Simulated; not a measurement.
# TiAl: what the fields show

Input file:

```
crystal:
  lattice:
    - [2.7989534074, 0.0, 0.0]
    - [0.0, 2.7989534074, 0.0]
    - [0.0, 0.0, 4.0042405724]
  atoms:
    - { symbol: Ti, position: [0.0, 0.0, 0.0] }
    - { symbol: Al, position: [0.5, 0.5, 0.5] }
hamiltonian:
  xc: pbe0
  pseudopotentials: { kind: paw }
kpoints:
  mp_grid: { grid: [6, 6, 4] }
scf:
  occupations: { method: fermi_dirac, width: 0.05 }
output:
  forces: true
  stress: true
  eigenvalues: true
  write_density: true
  write_potential: true
  elf: true
  volumetric_format: npy
```

Below, planes, directions and counts refer to the conventional cell (a = 2.80 Å, b = 2.80 Å, c = 4.00 Å, α = 90.00°, β = 90.00°, γ = 90.00°).

Space group P4/mmm; computed pressure about 3 GPa in this cell.

Method: Kohn-Sham DFT of a periodic cell, PBE0, built-in PAW.

The density is the valence pseudo-density of a PAW calculation; it isn't the true density close to the nuclei.

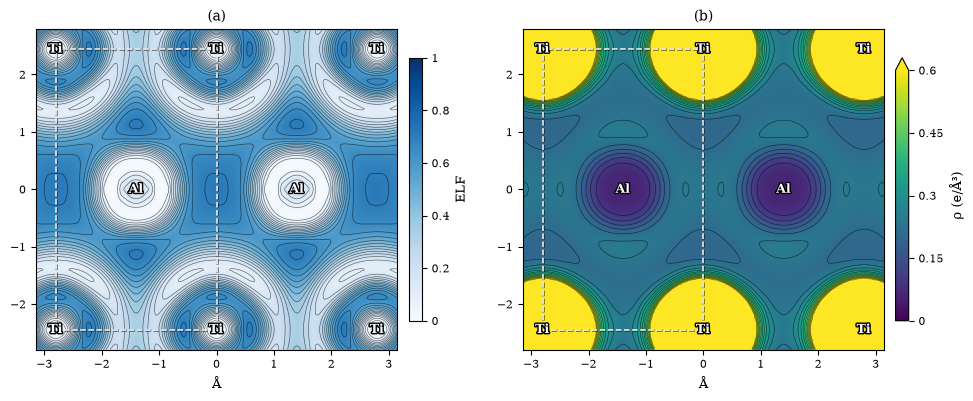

Figure 1. (a) electron localisation function; (b) valence electron density on the (011) plane of the conventional cell.

Q: What do the fields say about this system?

A: The plane passes through Ti and Al nuclei. Ti–Ti (2.80 Å): ρ at the midpoint is about 0.25 e/Å³; the ELF is about 0.35 at the midpoint. Al–Al (2.80 Å): ρ is about 0.23 e/Å³ halfway; the ELF peaks at about 0.70 between the atoms. Ti–Al (2.82 Å): ρ at the midpoint is about 0.21 e/Å³; the ELF is about 0.35 at the midpoint. Between the atoms the lowest density in this plane is 0.2 e/Å³. The features right at Ti lie inside the PAW spheres, where the map follows smoothed inner orbitals and isn't to be read closely.

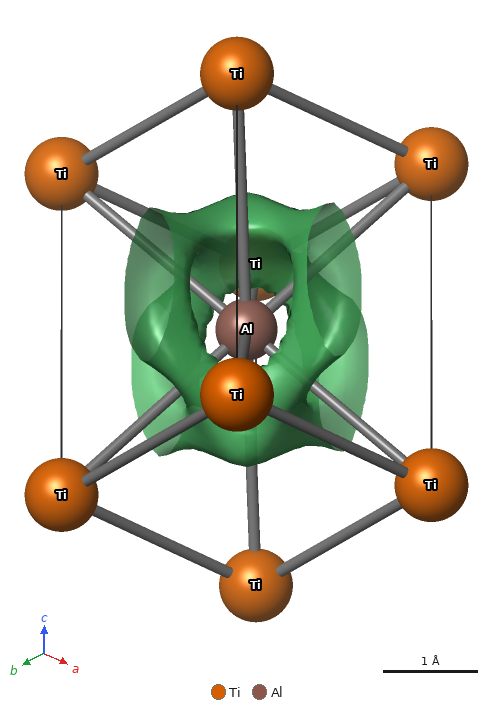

Figure 2. Isosurface of the electron localisation function at 0.65 (green), seen at an oblique angle. Only the valence region is drawn (cores and ρ < 0.01 e/Å³ removed). Sticks mark near contacts.

Q: Identify the bonds, lone pairs and shells in this picture.

A: At this value the surface marks out sheets that run through the cell in two directions, counted in one cell of 2 atoms. Regions shared between cells count once.

A run of the PBE0 single point behind this (2 atoms in its input) took 72 s on 2 threads of AMD EPYC (Zen 3), with a peak memory of 0.88 GiB. Command: `dft run input.yaml --threads 2 --pin off --max-ram 5632MiB --backend cpu --events-out ev --progress --plain --runs-dir out`. The host was shared, and the program was a development build.
